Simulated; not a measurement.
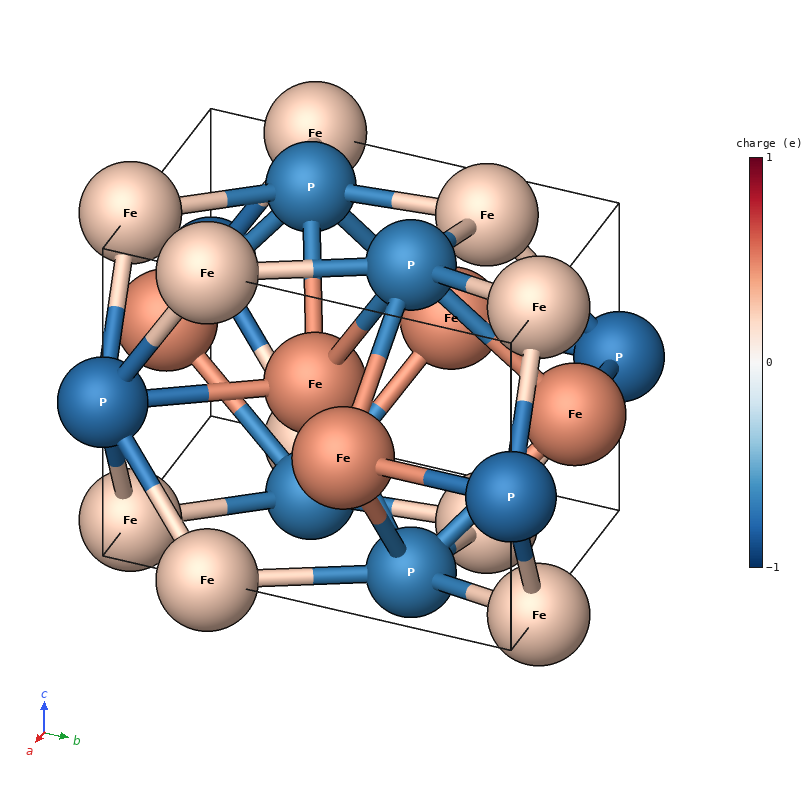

Shown here is a ball-and-stick view of the crystal, taken slightly off an axis. The simulation cell is outlined; an atom on or near a face, edge or corner is repeated at each equivalent position. The atoms of this Fe$_{2}$P cell are coloured by their Bader charge.

Theory: DFT, PAW plane waves, PBE. Numerical settings: a basis cut at 420 eV, a 7×7×10 mesh of k-points, Fermi-Dirac smearing of 0.1 eV, no spin polarisation (a spin-restricted run, not always the ground state). The pressure of the cell is -17 GPa.

Question: What charges do the elements carry?

Answer: Most positive: Fe; most negative: P. Charges: about Fe +0.2 to +0.5 e; P -0.7 e.

Provenance: a measured structure from the Crystallography Open Database, scaled to 101.4 % of the listed volume; not relaxed. The program was used for an electronic-structure calculation on it.

At this level of theory the cell isn't at rest (stretched, at -17 GPa and force components up to 0.8 eV/Å), so its distances can differ from those at equilibrium, the more so the softer the solid.

Cost: the run behind this (9 atoms in its input) took 2.6 min of wall time on one thread (processor not recorded). The program was a development build.
